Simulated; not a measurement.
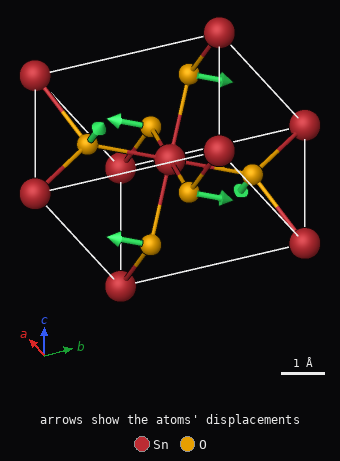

The lowest optical mode of crystalline SnO2, space group P4₂/mnm (No. 136), at the zone centre. The green arrows give the relative displacements of the atoms. A ball-and-stick model of the cell of the calculation, seen from a free direction.

Level of theory: DFT r2SCAN, scalar-relativistic, plane waves, PAW.

The input:
```yaml
crystal:
  lattice:
    - [4.7598181121, 0.0, 0.0]
    - [0.0, 4.7600576133, 0.0]
    - [0.0, 0.0, 3.2007107582]
  atoms:
    - { symbol: Sn, position: [0.5, 0.5, 0.5] }
    - { symbol: Sn, position: [0.0, 0.0, 0.0] }
    - { symbol: O, position: [0.3058623571, 0.3059582263, 0.0] }
    - { symbol: O, position: [0.8058623571, 0.1940417737, 0.5] }
    - { symbol: O, position: [0.1941376429, 0.8059582263, 0.5] }
    - { symbol: O, position: [0.6941376429, 0.6940417737, 0.0] }
basis:
  ecutwfc: 500
kpoints:
  mp_grid: { grid: [6, 6, 8] }
hamiltonian:
  xc: r2scan
scf:
  occupations: { method: gaussian, width: 0.05 }
output:
  eigenvalues: true
phonons:
  method: fd
  supercell: [1, 1, 1]
  amplitude: 0.02
  eigenvectors: true
  dielectric: false
```

Command:
```bash
dft run input.yaml --threads 2 --pin off --max-ram 5120MiB --backend cpu --events-out ev --progress --plain --runs-dir out
```

Frequencies are those without the non-analytic (LO–TO) term.

Question: Is the structure stable against all modes at this point?

Answer: Yes: this softest mode has a real frequency, and so have all others here. That speaks for this wave vector alone: the rest of the zone isn't judged here. This is the B₁g mode at 14.8 meV, the lowest optical level, Raman-active by symmetry. The Sn atoms stay at rest; atoms of one kind move against one another, with no net shift of their sublattice; the O–Sn bond lengths don't change to first order, so for these it is a bending, tilting or sliding motion.

Cost: a run of the r2SCAN phonon calculation behind this needed 2.7 min on 2 threads of AMD EPYC 7R43 (Zen 3), with a peak memory of 1 GiB. The host was shared, and the program was a development build.
